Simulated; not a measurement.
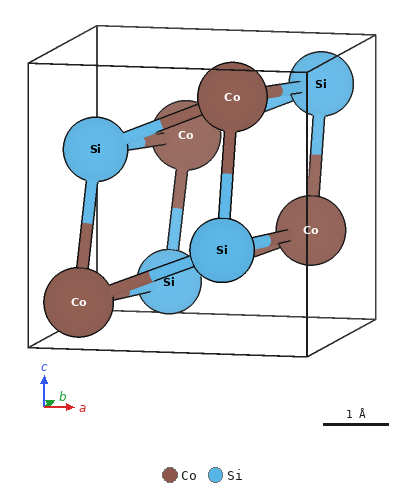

Fig. 1: The input geometry (ball-and-stick view of the cell of the calculation, seen slightly off an axis). Near neighbours in the crystal (not all of them lie inside the picture): Co has 7 Si at 2.32 to 2.43 Å; Si has 7 Co at 2.32 to 2.43 Å.

## Band-structure calculation of CoSi

System: CoSi (P2₁3, 8 atoms in the cell).
Method: DFT PBE, scalar-relativistic, plane waves, PAW, no spin polarisation.

The structure derives from an entry of the Crystallography Open Database. Figures and captions count atoms from 1; the log counts them from 0 in places.

### Log
```
scf.n_extra_bands = 28 over 42 filled bands (N_el = 84.0): the run solves 70 bands
Engine: dft, x86_64-unknown-linux-gnu
Pseudopotentials: kind: paw
Pseudopotential: Co, paw, valence charge 17, recommended cutoff 420 eV (normal), Co.paw
Pseudopotential: Si, paw, valence charge 4, recommended cutoff 420 eV (normal), Si.paw
Functional definition: PBE
  parameter kappa = 0.804
  parameter beta = 0.06672455060314922
  exchange = pbe_x(kappa = kappa, mu = beta*pi^2/3)
  correlation = pbe_c(beta = beta)
Crystal: 8 atoms, lattice volume = 86.985 Å³
Basis set: ecut = 420 eV, 1743 PW (Γ), exchange–correlation on 60×60×60 points (8 copies of the dense FFT grid, shifted against one another)
Bands: 70, of which v1, the nominal top of the filled ones, is band 42 counted from 1 (41 counted from 0)
Symmetry: 12 space group operations
Space group: P213 (ITA 198), of the structure as read, at distance tolerance 4.4e-5 Å
k-points: 45 of 512 (time reversal used)
Non-local potential: Co, projectors of the file, l = 0: 3, l = 1: 2, l = 2: 3, l = 3: 1
Non-local potential: Si, projectors of the file, l = 0: 2, l = 1: 2, l = 2: 2
PAW form: soft (Blöchl's): semilocal exchange-correlation on the pseudo side does not see the compensation charge
PAW one-centre angular grid: Co, 590 points (default); XC on 64 Gauss nodes
PAW one-centre angular grid: Si, 110 points (default); XC on 64 Gauss nodes
Initial density: superposition of atomic densities (neutral atoms: chi_scale 0, normalization atom), corrected by the library's trained network
Initial wavefunctions: pseudopotential atomic-orbital guess
Functional: x = pbe(κ = 0.804, μ = 0.2195149727645171), c = pbe(β = 0.06672455060314922)
SCF iter   1: F=—  HF=-23052.694234 eV  |F-HF|=—  |Δ(HF+E_count)|=         —  Δρ=7.01e-3  dr2=8.63e-3  ethr=1.77e-3  ⟨swp⟩=5.7  Hψ=13418  notcnv=0  defer=315
preconditioner: auto → Kerker (q_TF=auto, 2.712 Å⁻¹)  [metal: Δε(μ)=0.023 eV  Ē_g=12.348 eV  σ=0.050 eV  W_gap=0.25  n_scr=26 (ndim 8)  ℏωp=28.7 eV  f_vac=0.000  D(μ)=1.54/eV (n_scr^D=6)]
SCF iter   2: F=—  HF=-23052.690661 eV  |F-HF|=—  |Δ(HF+E_count)|=   3.57e-3  Δρ=2.97e-3  dr2=1.90e-3  ethr=1.03e-5  ⟨swp⟩=2.4  Hψ=5033  notcnv=0  defer=563
SCF iter   3: F=—  HF=-23052.690399 eV  |F-HF|=—  |Δ(HF+E_count)|=   2.62e-4  Δρ=7.02e-4  dr2=1.67e-4  ethr=2.26e-6  ⟨swp⟩=2.4  Hψ=3424  notcnv=0  defer=563
SCF iter   4: F=—  HF=-23052.690423 eV  |F-HF|=—  |Δ(HF+E_count)|=   2.45e-5  Δρ=2.29e-4  dr2=2.39e-5  ethr=1.98e-7  ⟨swp⟩=2.2  Hψ=3079  notcnv=0  defer=563
SCF iter   5: F=—  HF=-23052.690676 eV  |F-HF|=—  |Δ(HF+E_count)|=   2.53e-4  Δρ=4.27e-5  dr2=1.46e-6  ethr=2.84e-8  ⟨swp⟩=2.3  Hψ=2895  notcnv=0  defer=563
SCF iter   6: F=—  HF=-23052.690676 eV  |F-HF|=—  |Δ(HF+E_count)|=   2.97e-7  Δρ=1.41e-5  dr2=1.47e-7  ethr=1.73e-9  ⟨swp⟩=2.3  Hψ=2898  notcnv=0  defer=563
SCF iter   7: F=-23052.690676 eV  HF=-23052.690676 eV  |F-HF|=5.86e-9  |Δ(HF+E_count)|=   1.81e-8  Δρ=2.63e-6  dr2=5.33e-9  ethr=1.19e-10  ⟨swp⟩=9.3  Hψ=14386  notcnv=0
SCF 1 converged in 7 iterations: F = -23052.690676 eV  dr2 = 5.33e-9
  greatest PAW one-centre occupation: 1.000 electrons in one spin orbital (limit 2), on the Co atom at site 2 (counted from 0), in its partial waves of l = 1
NSCF: frozen V_eff on 100 k-points
NSCF: frozen V_eff on 119 k-points
SCF converged after 7 iterations
Free energy (F): -23052.690676 eV
Harris-Foulkes:  -23052.690676 eV  (|F-HF|=5.86e-9)
Internal energy: -23052.688559 eV  (E = F + TS)
E sigma→0 (E₀):  -23052.689618 eV
Entropy (-TS):   -0.002116 eV (-0.265 meV/atom)
Fermi energy:    16.689005 eV
--- Per-component energies (eV) ---
  E_band       = -946.149890
  E_kinetic    = 2010.706163
  E_local      = -14208.823981  (includes V_loc(G=0)·N_el)
  E_nonlocal   = 1921.053962
  E_hartree    = 6167.303883
  E_xc         = -869.677403
  E_vxc        = -1025.580698  (∫ρ·V_xc dr)
  E_paw        = -8118.537681  (= ΣΔE_a)
  E_vpaw       = -1978.123495  (= ΣTr[D̂ρ^β])
  E_aug_tail   = 0.000354  (compensation charges beyond the density's cutoff)
  E_ewald      = -9954.713857
  E_smearing   = -0.002116  (= −TS)
  E_closure    = -0.000000  (closes the sum)
  Σ components = -23052.690676   (vs F -23052.690676, Δ=0.00e0)
--- Forces (eV/Å), atoms counted from 1 ---
  atom   1  Co    -0.00032517    -0.00032517    -0.00032517
  atom   2  Co     0.00032517     0.00032517    -0.00032517
  atom   3  Co    -0.00032517     0.00032517     0.00032517
  atom   4  Co     0.00032517    -0.00032517     0.00032517
  atom   5  Si     0.00102135     0.00102135     0.00102135
  atom   6  Si    -0.00102135    -0.00102135     0.00102135
  atom   7  Si     0.00102135    -0.00102135    -0.00102135
  atom   8  Si    -0.00102135     0.00102135    -0.00102135
  max |Σ_I F_I| component: 5.51e-17 eV/Å
--- Stress (GPa, compression-positive) ---
       -0.032673      -0.000000       0.000000
       -0.000000      -0.032673       0.000000
        0.000000       0.000000      -0.032673
  P = ⅓ Tr σ = -0.0327 GPa (-0.327 kbar)
--- Band table (eV; the first three rows and the last of 45) ---
  k-point 0: bands = ["-78.1336", "-78.1220", "-78.1220", "-78.1220", "-41.5124", "-41.5124", "-41.5124", "-41.4711", "-41.4453", "-41.4453", "-41.4453", "-41.4087", "-41.4087", "-41.3933", "-41.3933", "-41.3933", "2.9791", "8.4860", "8.4860", "8.4860", "11.1718", "11.1718", "11.1718", "12.9104", "12.9104", "12.9104", "13.5645", "13.6040", "13.6040", "13.9577", "13.9577", "13.9577", "14.3809", "14.3809", "14.3809", "15.7792", "15.7792", "15.7792", "15.9129", "15.9129", "16.6876", "16.6876", "16.6876", "19.1894", "19.1894", "19.1894", "19.6016", "19.6016", "20.2568", "20.2568", "20.2568", "21.5214", "22.7564", "22.7564", "22.7564", "25.0079", "25.0079", "25.0079", "26.0994", "26.8621", "26.8621", "26.8621", "27.3712", "31.6854", "31.6854", "33.6979", "33.6979", "33.6979", "34.9812", "35.5453"]
  k-point 1: bands = ["-78.1333", "-78.1233", "-78.1219", "-78.1211", "-41.5161", "-41.5129", "-41.5072", "-41.4723", "-41.4512", "-41.4467", "-41.4378", "-41.4083", "-41.4072", "-41.3947", "-41.3944", "-41.3925", "3.0959", "7.6919", "8.5603", "9.0550", "10.7381", "11.2419", "11.7653", "12.3115", "12.6555", "13.4460", "13.4710", "13.6274", "13.7890", "13.9181", "13.9584", "13.9689", "14.2931", "14.3628", "14.5909", "15.6518", "15.6692", "15.8850", "15.9172", "15.9448", "16.5035", "16.6413", "16.9829", "18.6984", "18.8414", "19.1393", "19.2271", "19.8687", "20.4372", "20.4693", "20.6712", "21.9554", "21.9919", "23.1967", "23.7965", "24.3366", "24.3940", "24.6869", "25.9397", "27.0614", "27.6432", "27.7671", "28.2593", "30.4305", "31.6977", "33.1419", "33.3964", "33.6522", "34.4748", "35.2232"]
  k-point 2: bands = ["-78.1323", "-78.1250", "-78.1215", "-78.1206", "-41.5182", "-41.5144", "-41.5009", "-41.4756", "-41.4551", "-41.4501", "-41.4293", "-41.4075", "-41.4037", "-41.3975", "-41.3966", "-41.3926", "3.4425", "6.7080", "8.7775", "9.5066", "10.5451", "11.3964", "11.7088", "12.2105", "12.4209", "13.1302", "13.6871", "13.6995", "13.8941", "13.9774", "14.0167", "14.0721", "14.2770", "14.4082", "14.7319", "15.3820", "15.6148", "15.8086", "15.9347", "16.0336", "16.3783", "16.5103", "17.4288", "18.3635", "18.3817", "18.6076", "19.1024", "20.1969", "20.6750", "20.7236", "21.3459", "22.0425", "22.5129", "23.2260", "23.3579", "23.7124", "24.4342", "25.6951", "26.0205", "27.2191", "28.3743", "28.9858", "29.3273", "29.9502", "31.4631", "32.2793", "32.4743", "32.9579", "34.3540", "34.4342"]
  k-point 44: bands = ["-78.1248", "-78.1248", "-78.1248", "-78.1248", "-41.5058", "-41.5058", "-41.5058", "-41.5058", "-41.4374", "-41.4374", "-41.4374", "-41.4374", "-41.3926", "-41.3926", "-41.3926", "-41.3926", "7.2294", "7.2294", "7.2294", "7.2294", "9.7160", "9.7160", "9.7160", "9.7160", "13.6556", "13.6556", "13.6556", "13.6556", "13.8658", "13.8658", "13.8658", "13.8658", "15.3585", "15.3585", "15.3585", "15.3585", "15.4699", "15.4699", "15.4699", "15.4699", "16.4730", "16.4730", "16.4730", "16.4730", "22.0745", "22.0745", "22.0745", "22.0745", "22.4493", "22.4493", "22.4493", "22.4493", "24.4686", "24.4686", "24.4686", "24.4686", "26.0382", "26.0382", "26.0382", "26.0382", "26.3345", "26.3345", "26.3345", "26.3345", "29.9995", "29.9995", "29.9995", "29.9995", "34.6083", "34.6083"]
--- Löwdin populations: 8 sites ---
  site symbol       q [e]
     0     Co     16.6331
     1     Co     16.6331
     2     Co     16.6331
     3     Co     16.6331
     4     Si      4.0957
     5     Si      4.0957
     6     Si      4.0957
     7     Si      4.0957
  spilling = 0.012916 (of n_electrons = 84.000000)
--- Bader charges: 8 sites ---
  site symbol  charge [e]  shift [e]
     0     Co     -0.4078     0.0018
     1     Co     -0.4078     0.0018
     2     Co     -0.4078     0.0018
     3     Co     -0.4078     0.0018
     4     Si      0.4079     0.0018
     5     Si      0.4078     0.0018
     6     Si      0.4078     0.0018
     7     Si      0.4078     0.0018
  estimated error of the sums over rays = 7.9e-4 e
```

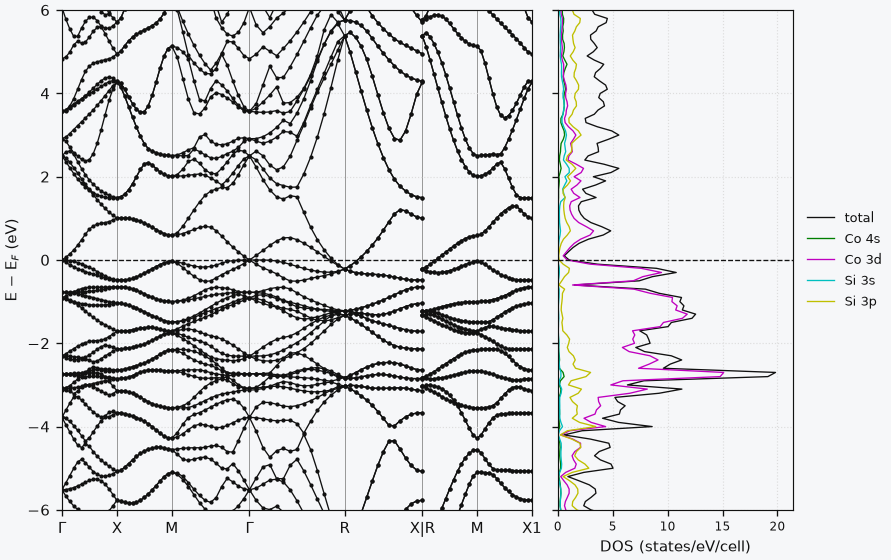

Fig. 2: Band structure along Γ–X–M–Γ–R–X|R–M–X1 and density of states (projected on Löwdin-orthogonalised atomic shells), with energies from the Fermi level. Bands cross the Fermi level: a metal at this level of theory.

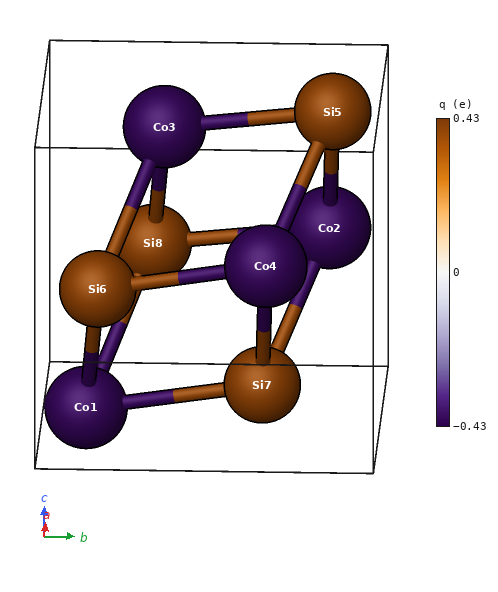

Fig. 3: Bader charges, as the colour of each atom (ball-and-stick view of the cell of the calculation, seen at an oblique angle; atoms are numbered from 1 in the order of the input). By element: Co −0.41 and Si +0.41 e.

This output came from the following input.

### Input file
```yaml
crystal:
  lattice:
    - [4.43079372, 0.0, 0.0]
    - [0.0, 4.43079372, 0.0]
    - [0.0, 0.0, 4.43079372]
  atoms:
    - { symbol: Co, position: [0.1450289827, 0.1450289827, 0.1450289827] }
    - { symbol: Co, position: [0.3549710173, 0.8549710173, 0.6450289827] }
    - { symbol: Co, position: [0.6450289827, 0.3549710173, 0.8549710173] }
    - { symbol: Co, position: [0.8549710173, 0.6450289827, 0.3549710173] }
    - { symbol: Si, position: [0.8431659226, 0.8431659226, 0.8431659226] }
    - { symbol: Si, position: [0.6568340774, 0.1568340774, 0.3431659226] }
    - { symbol: Si, position: [0.3431659226, 0.6568340774, 0.1568340774] }
    - { symbol: Si, position: [0.1568340774, 0.3431659226, 0.6568340774] }
basis:
  ecutwfc: 420
  ecutrho_ratio: 4
kpoints:
  mp_grid: { grid: [8, 8, 8] }
  band_path:
    path:
      - [[0.0, 0.0, 0.0], [0.0, 0.5, 0.0], [0.5, 0.5, 0.0], [0.0, 0.0, 0.0], [0.5, 0.5, 0.5], [0.0, 0.5, 0.0]]
      - [[0.5, 0.5, 0.5], [0.5, 0.5, 0.0], [0.5, 0.0, 0.0]]
    npoints: 14
hamiltonian:
  xc: pbe
scf:
  occupations: { method: gaussian, width: 0.05 }
  n_extra_bands: 28
output:
  forces: true
  stress: true
  eigenvalues: true
  populations: true
  dos: { projected: true, de: 0.02, nscf_kmesh: { grid: [12, 12, 12] } }
  bader: true
```

Command:
```bash
dft run input.yaml --threads 2 --pin off --max-ram 5120MiB --backend cpu --events-out ev --progress --plain --runs-dir out
```

### Summary

```csv
quantity,value
outcome,converged
space group (tolerance 0.01 Å),P2₁3 (198)
electrons treated,84
free energy,−23052.6907 eV
Fermi energy,16.689 eV
gap on the k-point mesh,none (metallic)
pressure,−0.03 GPa
largest force (length of the vector),0.002 eV/Å
hardware,"2 threads of Intel Xeon (Sapphire Rapids), 16 GiB of memory available, shared host"
wall time,98 s (CPU time 3.2 min)
peak memory,0.73 GiB
```

The run has no spin polarisation, so a magnetic state may lie lower.
